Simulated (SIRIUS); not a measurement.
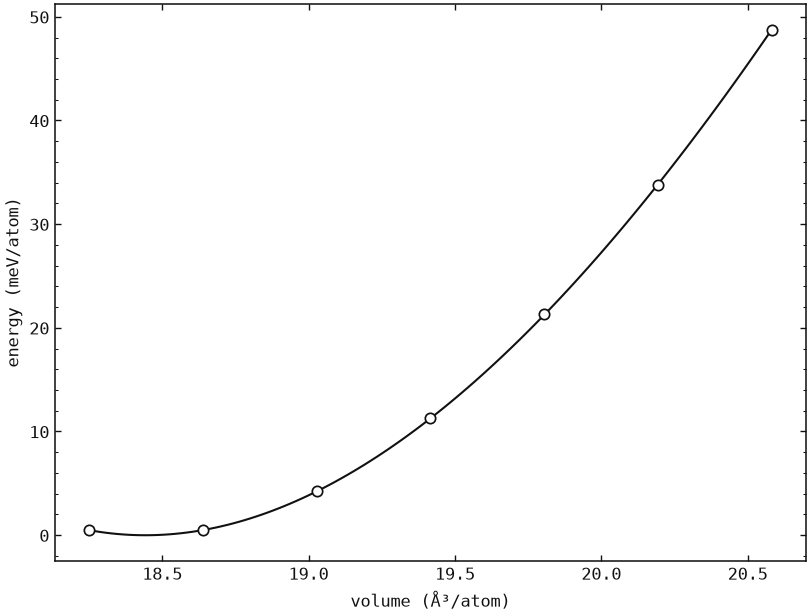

The figure shows the energy against volume for Ge, space group Fmmm (No. 69).

Cell as given: a = 5.873 Å, b = 5.752 Å, c = 3.905 Å, α = 72.06°, β = 68.71°, γ = 39.23°; 4 atoms.

Method: all-electron LAPW DFT, no spin polarisation; energies at scaled volumes of the given cell, shape and fractions fixed, counted from the fit's minimum, third-order Birch-Murnaghan fit (SIRIUS 7.12.0). Level: PBEsol.

- k mesh: 7×7×7
- occupations: Fermi–Dirac
- smearing width: 0.05 eV
- potentials: all electron FP LAPW
- program settings: basis apw+lo standard, gk cutoff 3.53 1/bohr, pw cutoff 20 1/bohr

**Give the fitted equation-of-state parameters.**

A third-order Birch–Murnaghan fit gives V0 = 18.44 Å³/atom, B0 = 77.3 GPa and B′ = 4.6.

Note: the atomic fractions, and in a volume scan the shape, are frozen while scaling, which makes layered, chain and framework solids too stiff.

The PBEsol equation of state behind this (4 atoms in its input) needed 26 min on 2 threads of Arm Neoverse V1. The host was shared with other jobs, which can slow a run.
